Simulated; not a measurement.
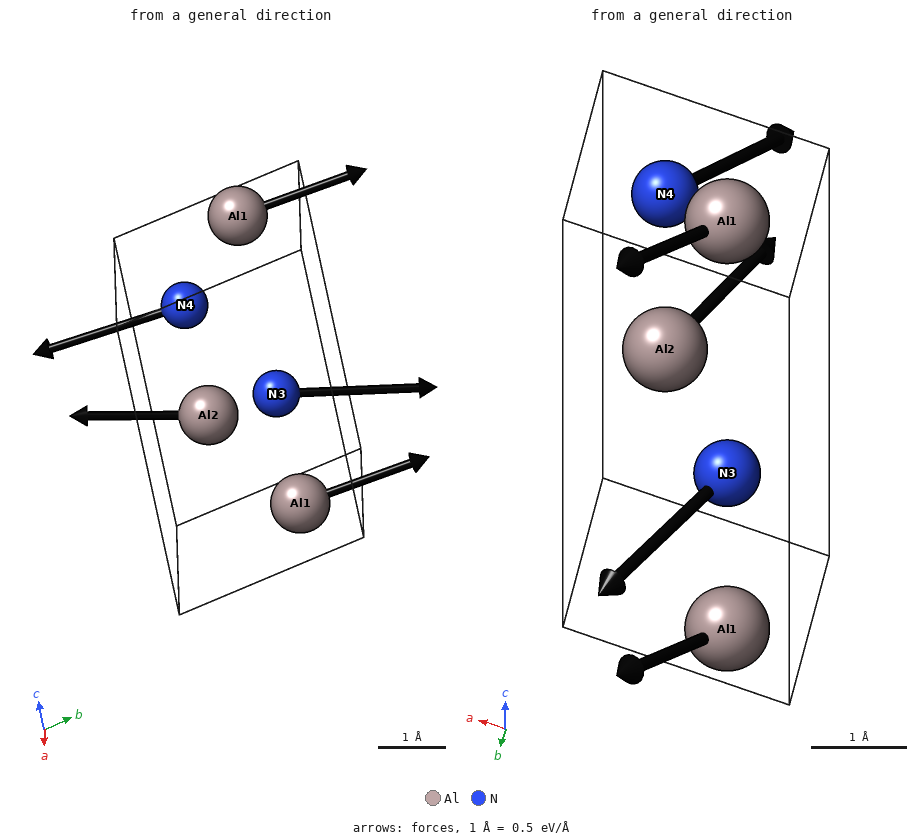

Drawn in the spheres-only manner and seen from two general directions. The simulation cell is drawn as a box. The arrows are the computed forces on the atoms.

System: AlN. Level of theory and settings: DFT r2SCAN, scalar-relativistic, plane waves, PAW, plane waves to 500 eV, k-mesh 12×12×6, Gaussian smearing of 0.05 eV, no spin polarisation.

Q: Judging by the arrows, is the geometry relaxed?

A: No. The atoms still feel forces of up to about 1 eV/Å, far above a usual threshold of 0.01 to 0.03 eV/Å.

Q: Where does the largest force act?

A: N3 and N4, about 1 eV/Å.

Q: List the mean force on each species.

A: Mean magnitudes: about Al 0.84 eV/Å, N 1 eV/Å.

Its origin is a structure as deposited in the Crystallography Open Database. The cell was then strained or its atoms displaced on purpose. An electronic-structure calculation with the program was run on it.

The r2SCAN single point behind this (4 atoms in its input) took 20 s of wall time on one thread of Intel Xeon Platinum 8375C (Ice Lake), with a peak memory of 0.54 GiB. The host was shared, and the program was a development build.
